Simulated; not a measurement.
# Geometry relaxation, with input and output: AlNi (part 1 of 3)

System: AlNi (interface cell, 20 atoms in the cell).
Method: DFT PBE, scalar-relativistic, plane waves, PAW, no spin polarisation.

The structure derives from an entry of the Crystallography Open Database. It belongs to a series of runs on one base structure; here: symmetric tilt boundary Sigma 5 (2 1 0), mirror between planes, shift [0.5, 0.5]. Figures and captions count atoms from 1; the log counts them from 0 in places.

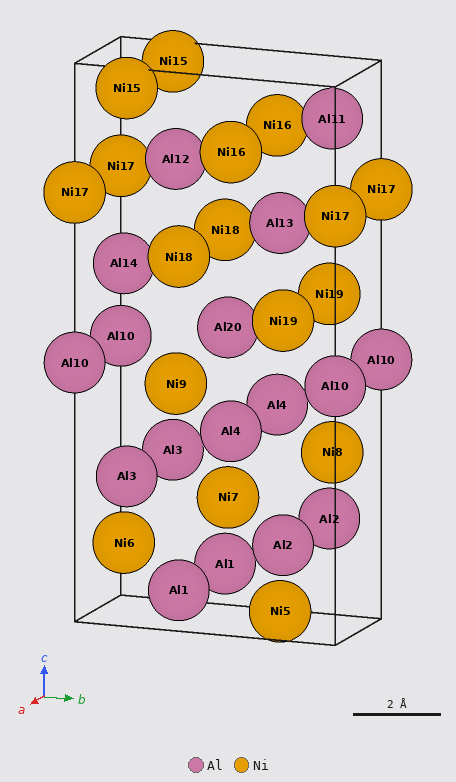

*The structure as given in the input (spheres-only view of the cell of the calculation, seen slightly off an axis; atoms are numbered from 1 in the order of the input). An atom can appear more than once, as a periodic image.*

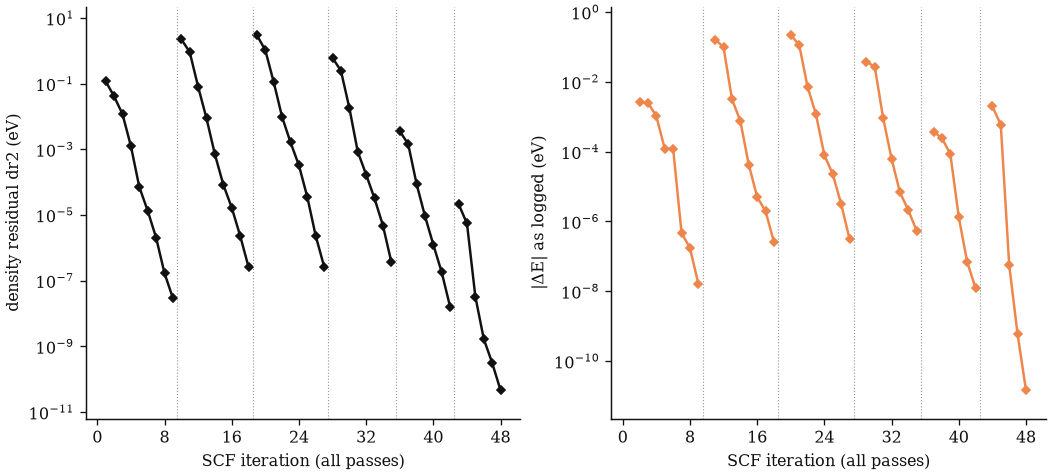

*Convergence of the self-consistent field: density residual dr2 and size of the energy change against the SCF iteration. The dotted lines part the SCF passes of the relaxation: geometry steps, rejected trials and re-solves on a re-selected basis.*

The 6 passes take 6 to 9 iterations each, 48 in all.

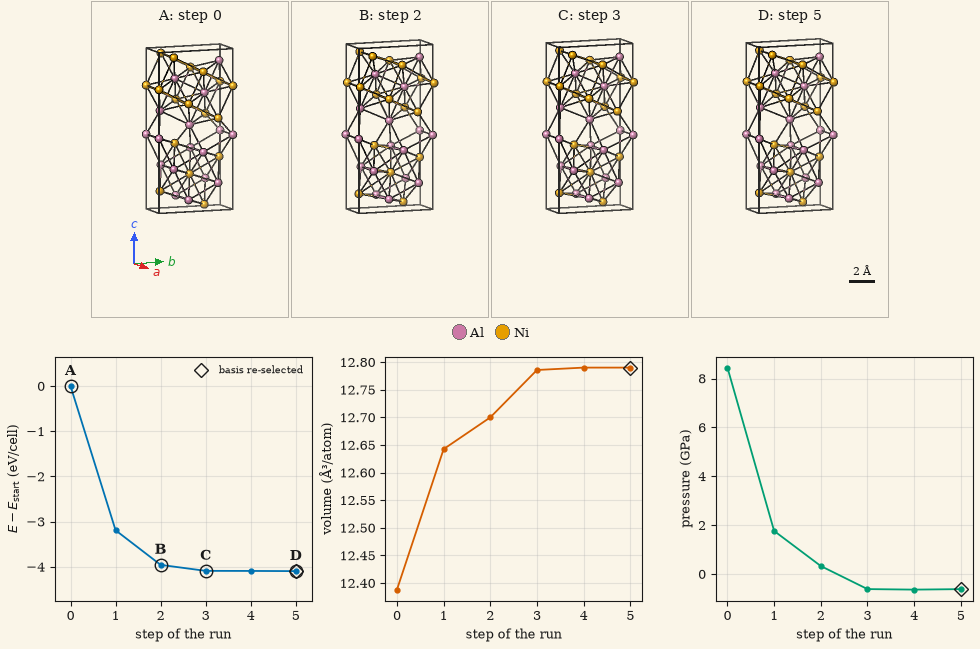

*Frames of the relaxation (ball-and-stick view of the cell of the calculation, seen slightly off an axis) above the curves, on which the letters mark them (the first geometry is step 0 here and step 1 in the log).*

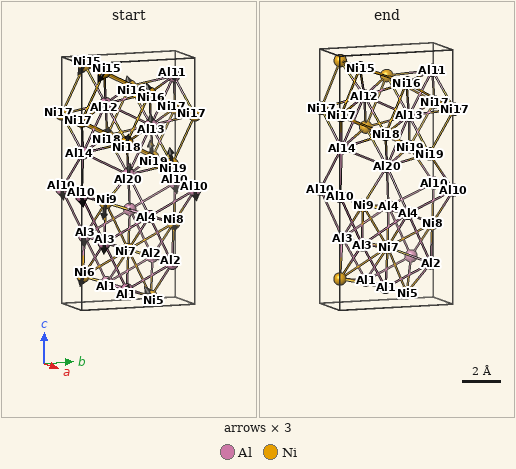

*Before (left) and after (right) the relaxation, at one scale (ball-and-stick view of the cell of the calculation, seen slightly off an axis). The black arrows give the displacements (without the part carried along by the change of the cell), magnified 3 times.*

The largest moves relative to the cell, 0.32 Å, are those of Ni9 and Ni19. By element the largest moves are Ni 0.32 Å, Al 0.22 Å. The volume changes by +3.2 %, with a stays at 2.893 Å, b stays at 6.469 Å, c 13.238 → 13.668 Å (+3.2 %). Among the contacts that change: Al10–Ni19 1.939 → 2.448 Å, Al1–Ni15 1.939 → 2.306 Å, Ni16–Ni17 2.893 → 3.141 Å, Al10–Al14 2.623 → 2.850 Å. After 4 geometry steps the energy has fallen by 4.090 eV per cell of the calculation. Largest force component: 4.9 eV/Å at the start, 0.0083 eV/Å at the end. The pressure goes from 8.45 to −0.61 GPa. A last SCF at the same geometry on a re-selected plane-wave basis shifts the energy by −3.9 meV per cell of the calculation. (Atoms are counted from 1 in the order of the input.)

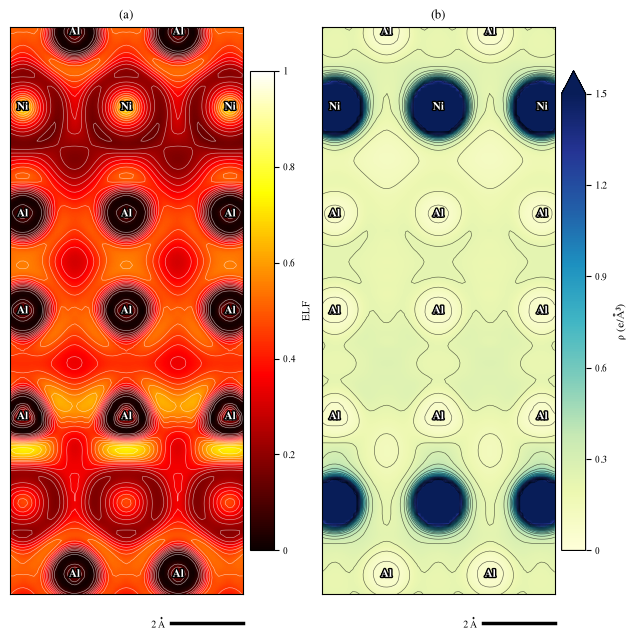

*(a) ELF; (b) valence pseudo-density on the (011̄) plane of the calculation cell.*

Al–Al (2.71 Å): ρ at the midpoint is about 0.23 e/Å³; the ELF is about 0.55 at the midpoint, as expected for nearly free electrons, as in a simple metal. Away from the nuclei the density in this plane falls to 0.11 e/Å³ at its lowest. The strong features right at Ni lie inside the PAW spheres (semicore, d or f shells) and say nothing about bonding. In a PAW calculation such maps are meaningful between the atoms, not at the nuclei.

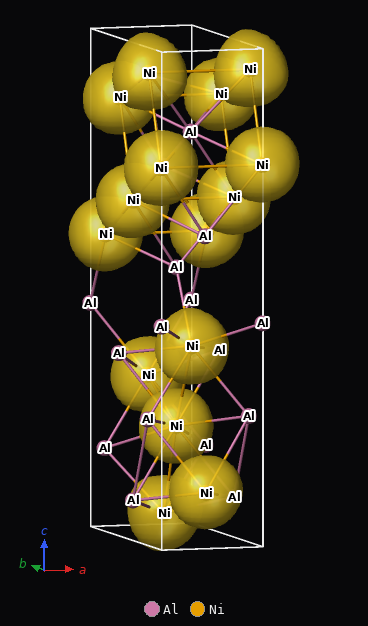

*Isosurface of the valence electron density at 0.4 e/Å³ (yellow), seen slightly off an axis. Sticks mark near contacts. The outline is the calculation cell.*

At this value the density breaks into separate islands; it holds about 75 % of the electrons treated as valence (semicore included). It is pinched off along the Al–Ni (2.31 Å), Ni–Ni (2.66 Å), Al–Al (2.71 Å) and Al–Ni (2.36 Å) contacts. On the grid the lowest density along these lines, outside the cores, is 0.33 e/Å³ (Al–Ni, 2.31 Å), 0.25 e/Å³ (Ni–Ni, 2.66 Å), 0.23 e/Å³ (Al–Al, 2.71 Å) and 0.3 e/Å³ (Al–Ni, 2.36 Å).

The input and output of the run follow.

### Input file
```yaml
crystal:
  lattice:
    - [2.8930835297, 0.0, 0.0]
    - [0.0, 6.4691314369, 0.0]
    - [0.0, 0.0, 13.2382628738]
  atoms:
    - { symbol: Al, position: [0.0, 0.4, 0.0733003812] }
    - { symbol: Al, position: [0.0, 0.8, 0.1710342229] }
    - { symbol: Al, position: [0.0, 0.2, 0.2687680645] }
    - { symbol: Al, position: [0.0, 0.6, 0.3665019062] }
    - { symbol: Ni, position: [0.5, 0.7, 0.0244334604] }
    - { symbol: Ni, position: [0.5, 0.1, 0.1221673021] }
    - { symbol: Ni, position: [0.5, 0.5, 0.2199011437] }
    - { symbol: Ni, position: [0.5, 0.9, 0.3176349854] }
    - { symbol: Ni, position: [0.5, 0.3, 0.415368827] }
    - { symbol: Al, position: [0.0, 0.0, 0.4642357478] }
    - { symbol: Al, position: [0.5, 0.9, 0.915368827] }
    - { symbol: Al, position: [0.5, 0.3, 0.8176349854] }
    - { symbol: Al, position: [0.5, 0.7, 0.7199011437] }
    - { symbol: Al, position: [0.5, 0.1, 0.6221673021] }
    - { symbol: Ni, position: [0.0, 0.2, 0.9642357478] }
    - { symbol: Ni, position: [0.0, 0.6, 0.8665019062] }
    - { symbol: Ni, position: [0.0, 0.0, 0.7687680645] }
    - { symbol: Ni, position: [0.0, 0.4, 0.6710342229] }
    - { symbol: Ni, position: [0.0, 0.8, 0.5733003812] }
    - { symbol: Al, position: [0.5, 0.5, 0.5244334604] }
basis:
  ecutwfc: 420
kpoints:
  mp_grid: { grid: [12, 6, 3] }
hamiltonian:
  xc: pbe
scf:
  occupations: { method: gaussian, width: 0.1 }
output:
  forces: true
  stress: true
  eigenvalues: true
  populations: true
  write_density: true
  write_potential: true
  elf: true
  volumetric_format: npy
relax:
  adjacent_minimum: "off"
  f_tol: 0.02
  max_steps: 60
  cell: { fix: [a, b, alpha, beta, gamma], stress_tol: 0.1 }
```

Launch command:
```bash
dft run input.yaml --threads 4 --pin off --max-ram 11264MiB --backend cpu --events-out ev --progress --plain --runs-dir out
```

### What the program printed
```
Engine: dft, aarch64-unknown-linux-gnu
Pseudopotentials: kind: paw
Pseudopotential: Al, paw, valence charge 3, recommended cutoff 420 eV (normal), Al.paw
Pseudopotential: Ni, paw, valence charge 18, recommended cutoff 420 eV (normal), Ni.paw
Functional definition: PBE
  parameter kappa = 0.804
  parameter beta = 0.06672455060314922
  exchange = pbe_x(kappa = kappa, mu = beta*pi^2/3)
  correlation = pbe_c(beta = beta)
Crystal: 20 atoms, lattice volume = 247.764 Å³
Basis set: ecut = 420 eV, 4857 PW (Γ), exchange–correlation on 40×90×180 points (8 copies of the dense FFT grid, shifted against one another)
Bands: 126, of which v1, the nominal top of the filled ones, is band 105 counted from 1 (104 counted from 0)
Symmetry: 4 space group operations
Space group: Pmn21 (ITA 31), of the structure as read, at distance tolerance 6.3e-5 Å
k-points: 56 of 216 (time reversal used)
Non-local potential: Al, projectors of the file, l = 0: 2, l = 1: 2, l = 2: 1
Non-local potential: Ni, projectors of the file, l = 0: 3, l = 1: 2, l = 2: 3, l = 3: 1
PAW form: soft (Blöchl's): semilocal exchange-correlation on the pseudo side does not see the compensation charge
PAW one-centre angular grid: Al, 110 points (default); XC on 64 Gauss nodes
PAW one-centre angular grid: Ni, 590 points (default); XC on 64 Gauss nodes
Initial density: superposition of atomic densities (neutral atoms: chi_scale 0, normalization atom), corrected by the library's trained network
Initial wavefunctions: pseudopotential atomic-orbital guess
Functional: x = pbe(κ = 0.804, μ = 0.2195149727645171), c = pbe(β = 0.06672455060314922)
SCF iter   1: F=—  HF=-63778.176482 eV  |F-HF|=—  |Δ(HF+E_count)|=         —  Δρ=5.83e-3  dr2=1.18e-1  ethr=1.77e-3  ⟨swp⟩=6.5  Hψ=28073  notcnv=0  defer=196
preconditioner: auto → Kerker (q_TF=auto, 2.654 Å⁻¹)  [metal: Δε(μ)=0.007 eV  Ē_g=6.290 eV  σ=0.100 eV  W_gap=0.04  n_scr=80 (ndim 8)  ℏωp=26.9 eV  f_vac=0.000  D(μ)=8.56/eV (n_scr^D=64)]
SCF iter   2: F=—  HF=-63778.173796 eV  |F-HF|=—  |Δ(HF+E_count)|=   2.69e-3  Δρ=2.48e-3  dr2=4.10e-2  ethr=5.62e-5  ⟨swp⟩=1.9  Hψ=8473  notcnv=0  defer=241
SCF iter   3: F=—  HF=-63778.171261 eV  |F-HF|=—  |Δ(HF+E_count)|=   2.53e-3  Δρ=1.35e-3  dr2=1.18e-2  ethr=1.95e-5  ⟨swp⟩=1.1  Hψ=6312  notcnv=0  defer=241
SCF iter   4: F=—  HF=-63778.170218 eV  |F-HF|=—  |Δ(HF+E_count)|=   1.04e-3  Δρ=4.13e-4  dr2=1.25e-3  ethr=5.62e-6  ⟨swp⟩=1.3  Hψ=6645  notcnv=0  defer=241
SCF iter   5: F=—  HF=-63778.170096 eV  |F-HF|=—  |Δ(HF+E_count)|=   1.22e-4  Δρ=1.32e-4  dr2=7.13e-5  ethr=5.96e-7  ⟨swp⟩=2.3  Hψ=10940  notcnv=0  defer=241
SCF iter   6: F=—  HF=-63778.170217 eV  |F-HF|=—  |Δ(HF+E_count)|=   1.21e-4  Δρ=6.00e-5  dr2=1.34e-5  ethr=3.39e-8  ⟨swp⟩=2.2  Hψ=9468  notcnv=0  defer=241
SCF iter   7: F=—  HF=-63778.170216 eV  |F-HF|=—  |Δ(HF+E_count)|=   4.72e-7  Δρ=2.54e-5  dr2=2.04e-6  ethr=6.40e-9  ⟨swp⟩=2.2  Hψ=8523  notcnv=0  defer=241
SCF iter   8: F=—  HF=-63778.170216 eV  |F-HF|=—  |Δ(HF+E_count)|=   1.73e-7  Δρ=6.70e-6  dr2=1.69e-7  ethr=9.73e-10  ⟨swp⟩=2.3  Hψ=8888  notcnv=0  defer=241
SCF iter   9: F=-63778.170216 eV  HF=-63778.170216 eV  |F-HF|=2.80e-8  |Δ(HF+E_count)|=   1.66e-8  Δρ=2.39e-6  dr2=2.93e-8  ethr=4.76e-11  ⟨swp⟩=13.6  Hψ=52667  notcnv=0
SCF 1 converged in 9 iterations: F = -63778.170216 eV  dr2 = 2.93e-8
  greatest PAW one-centre occupation: 1.001 electrons in one spin orbital (limit 2), on the Ni atom at site 4 (counted from 0), in its partial waves of l = 1
relax step   1: F+E_penalty+E_count = -63778.17021615 eV  Δ(F+E_penalty+E_count) = +0.000e0 eV  max|allowed force component| = 4.950e0 eV/Å  Δτ_max = 0.0000 Å  P = +8.447 GPa  Ω = 247.764 Å³  fix = [a, b, alpha, beta, gamma]  reactions: a -1.748, b +10.639 GPa  (9 SCF iters, dr2 threshold 1.00e-7 eV, accepted)
Crystal: 20 atoms, lattice volume = 252.852 Å³
Basis set: ecut = 420 eV, 4925 PW (Γ), exchange–correlation on 40×90×180 points (8 copies of the dense FFT grid, shifted against one another)
Initial density: handed on by an earlier stage of this run
Initial wavefunctions: those handed on with the density
iter 1 solved again at ethr=1.08e-3 eV; its pass at ethr=3.10e-3 eV (dr2=2.27e0 eV) is discarded
SCF iter   1: F=—  HF=-63781.625705 eV  |F-HF|=—  |Δ(HF+E_count)|=         —  Δρ=1.89e-2  dr2=2.25e0  ethr=1.08e-3  ⟨swp⟩=2.7  Hψ=31155  notcnv=0
preconditioner: auto → Kerker (q_TF=auto, 2.645 Å⁻¹)  [metal: Δε(μ)=0.005 eV  Ē_g=6.199 eV  σ=0.100 eV  W_gap=0.03  n_scr=80 (ndim 8)  ℏωp=26.6 eV  f_vac=0.000  D(μ)=9.10/eV (n_scr^D=68)]
SCF iter   2: F=—  HF=-63781.463145 eV  |F-HF|=—  |Δ(HF+E_count)|=   1.63e-1  Δρ=9.28e-3  dr2=9.16e-1  ethr=1.07e-3  ⟨swp⟩=2.1  Hψ=8165  notcnv=0
SCF iter   3: F=—  HF=-63781.364479 eV  |F-HF|=—  |Δ(HF+E_count)|=   9.87e-2  Δρ=3.14e-3  dr2=8.07e-2  ethr=4.36e-4  ⟨swp⟩=2.7  Hψ=8389  notcnv=0  defer=1
SCF iter   4: F=—  HF=-63781.361274 eV  |F-HF|=—  |Δ(HF+E_count)|=   3.20e-3  Δρ=1.32e-3  dr2=8.74e-3  ethr=3.84e-5  ⟨swp⟩=1.3  Hψ=7249  notcnv=0  defer=2
SCF iter   5: F=—  HF=-63781.360522 eV  |F-HF|=—  |Δ(HF+E_count)|=   7.52e-4  Δρ=3.01e-4  dr2=6.98e-4  ethr=4.16e-6  ⟨swp⟩=1.2  Hψ=7442  notcnv=0  defer=2
SCF iter   6: F=—  HF=-63781.360480 eV  |F-HF|=—  |Δ(HF+E_count)|=   4.26e-5  Δρ=1.17e-4  dr2=8.40e-5  ethr=3.32e-7  ⟨swp⟩=2.3  Hψ=11361  notcnv=0  defer=2
SCF iter   7: F=—  HF=-63781.360475 eV  |F-HF|=—  |Δ(HF+E_count)|=   5.06e-6  Δρ=1.03e-4  dr2=1.68e-5  ethr=4.00e-8  ⟨swp⟩=2.1  Hψ=11116  notcnv=0  defer=2
SCF iter   8: F=—  HF=-63781.360473 eV  |F-HF|=—  |Δ(HF+E_count)|=   1.96e-6  Δρ=2.96e-5  dr2=2.35e-6  ethr=8.00e-9  ⟨swp⟩=2.0  Hψ=9884  notcnv=0  defer=2
SCF iter   9: F=-63781.360472 eV  HF=-63781.360472 eV  |F-HF|=2.25e-7  |Δ(HF+E_count)|=   2.57e-7  Δρ=7.60e-6  dr2=2.62e-7  ethr=9.52e-10  ⟨swp⟩=11.9  Hψ=56430  notcnv=0
SCF 2 converged in 9 iterations: F = -63781.360472 eV  dr2 = 2.62e-7
  greatest PAW one-centre occupation: 1.001 electrons in one spin orbital (limit 2), on the Ni atom at site 14 (counted from 0), in its partial waves of l = 1
relax step   2: F+E_penalty+E_count = -63781.36047211 eV  Δ(F+E_penalty+E_count) = -3.190e0 eV  max|allowed force component| = 1.755e0 eV/Å  Δτ_max = 0.1334 Å  P = +1.765 GPa  Ω = 252.852 Å³  energy of the carried Pulay correction = -1.962e-3 eV  fix = [a, b, alpha, beta, gamma]  reactions: a -2.742, b +2.540 GPa  (9 SCF iters, dr2 threshold 2.00e-6 eV, accepted)
Crystal: 20 atoms, lattice volume = 254.002 Å³
Basis set: ecut = 420 eV, 4961 PW (Γ), exchange–correlation on 40×90×180 points (8 copies of the dense FFT grid, shifted against one another)
iter 1 solved again at ethr=1.43e-3 eV; its pass at ethr=3.10e-3 eV (dr2=3.00e0 eV) is discarded
```

Timing: a run of the PBE cell relaxation behind this (20 atoms in its input) took 8.9 min of wall time on 4 threads of Arm Neoverse V1, with a peak memory of 1.7 GiB. The host was shared, so the time is rough. The program was a development build.
